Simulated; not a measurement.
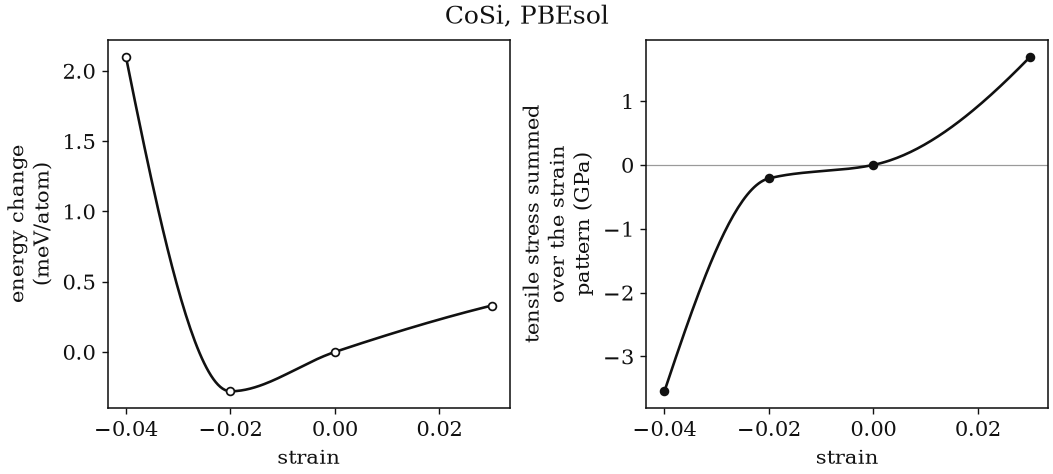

The picture above shows the energy change and tensile stress summed over the strain pattern against strain for CoSi, space group Pm-3m (No. 221).

Cell as given: a = 2.752 Å, b = 2.752 Å, c = 2.752 Å, α = 90.00°, β = 90.00°, γ = 90.00°; 2 atoms.

Computed with an electronic-structure code: homogeneous strain of a crystal along one Voigt pattern with engineering shear, fractional coordinates fixed, by plane-wave density functional theory with PAW datasets, free energies less that of the undisturbed cell; scalar-relativistic. Level: PBEsol, collinear spin.

- wave cutoff: 420 eV
- k mesh: 22×22×22
- occupations: Gaussian
- smearing width: 0.15 eV
- k shift: (0, 0, 0) (mesh steps)
- start: relaxed
- strain pattern: (1, -1, 0, 0, 0, 0) (xx yy zz yz xz xy with engineering shear)

Tabulate the plotted points.

| strain | energy change (meV/atom) | tensile stress summed over the strain pattern (GPa) |
| --- | --- | --- |
| −0.04 | 2.10 | −3.546 |
| −0.02 | −0.28 | −0.211 |
| 0.00 | 0.00 | 0.000 |
| 0.03 | 0.33 | 1.693 |

Limits of the calculation: state may not be the lowest.

Time and hardware: 4 of the runs behind this (PBEsol single point; inputs of 2 atoms) took 23 s to 2 min of wall time each, on one thread of Arm Neoverse V2. Launch command: `dft run input.yaml --threads 1 --pin off --max-ram 2560MiB --backend cpu --events-out ev --progress --plain --runs-dir out`. The hosts were shared, and the program was a development build.
